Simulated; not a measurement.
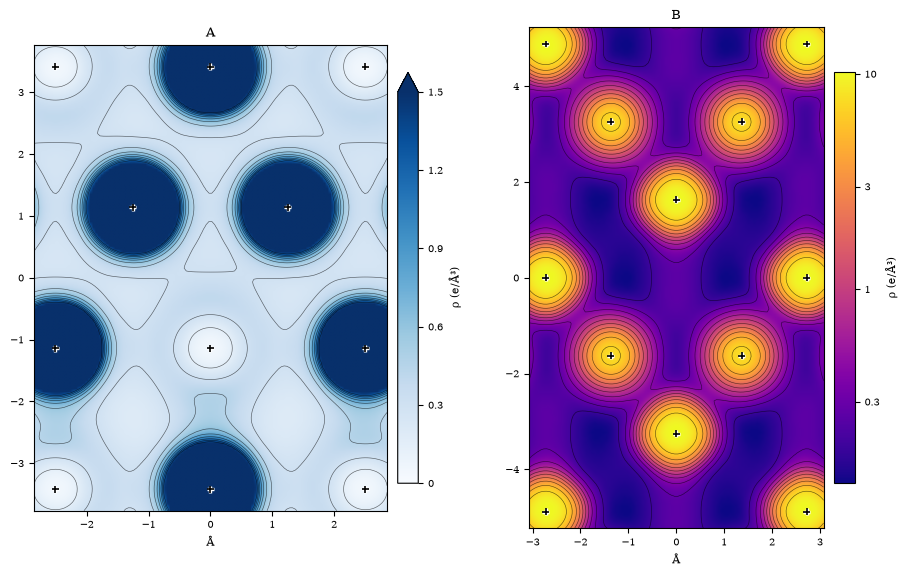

The valence electron density of 2 systems, each on a plane through atoms (crosses mark nuclei in the plane).

These are results of an electronic-structure code, DFT PBEsol, scalar-relativistic, plane waves, PAW, not measurements.

System 1: SiNi₂, the (110) plane of the conventional cell. Space group P6₃/mmc; changed on purpose from its base cell (equal strain along all axes, cell held, atoms relaxed: +2.0 %); computed pressure about −12 GPa in this cell; computed without spin polarisation.

System 2: TiO, the (110) plane of the conventional cell. Space group P6₃/mmc; a cell that goes back to a database of computed crystals (as listed there, or changed since), not necessarily the ambient phase; computed without spin polarisation.

```
CELL_PARAMETERS angstrom
2.81877 0.00000 0.00000
-1.40938 2.44113 0.00000
0.00000 0.00000 5.45627
ATOMIC_POSITIONS crystal
Ti 0.33333 0.66667 0.25000
Ti 0.66667 0.33333 0.75000
O 0.00000 0.00000 0.00000
O 0.00000 0.00000 0.50000
```

Match each panel to its system.

Answer. Panel A is system 1, SiNi₂: the plane holds Si and Ni. Si–Ni (2.28 Å): ρ at the midpoint is about 0.5 e/Å³. Panel B is system 2, TiO: the plane holds Ti and O. Ti–O (2.12 Å): ρ is about 0.44 e/Å³ halfway.

Wall time of the runs: PBEsol cell relaxation (4 atoms), 16 s on one thread of Intel Xeon 6975P-C (Granite Rapids); PBEsol single point (6 atoms), 17 s on one thread of AMD EPYC 7R43 (Zen 3). This isn't a like-for-like benchmark. The hosts were shared, so the times are rough. The program was a development build.
